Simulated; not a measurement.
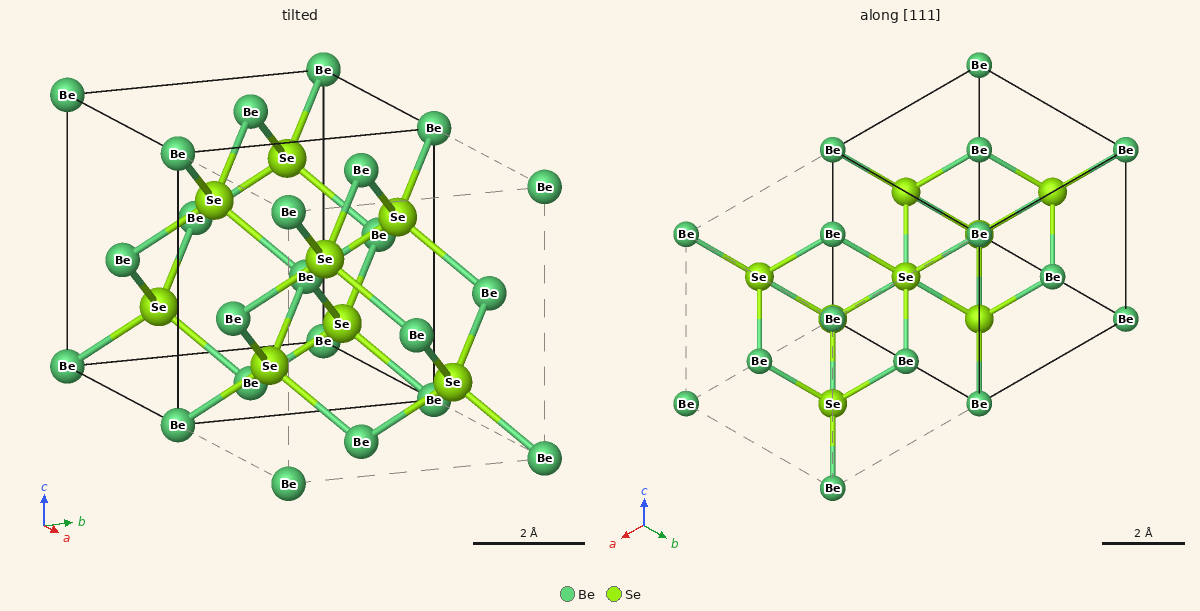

Figure: ball-and-stick view slightly off an axis and along [111]. A block of 2×1×1 cells is shown, with one conventional unit cell in solid outline.

What structure is drawn here?

- Its composition is BeSe.
- It belongs to space group F-43m (No. 216) and has a face-centred cubic lattice.
- In terms of structure types, this is zinc blende (sphalerite type).
- In the cell are 4 Be, 4 Se, which makes 4 formula units.
- Each Be atom has four Se in a tetrahedral arrangement at about 2.2 Å around it. Se is surrounded by four Be in a tetrahedral arrangement at about 2.2 Å.
- The bonds build a three-dimensional framework.

It derives from a structure as deposited in the Crystallography Open Database. Earlier steps of the study may have refined or changed the cell and positions. The program was used for an electronic-structure calculation on it.

The run behind this (2 atoms in its input) needed 18 s of wall time on one thread of Intel Xeon Platinum 8488C (Sapphire Rapids), with a peak memory of 0.38 GiB. The host was shared with other jobs. The program was a development build.
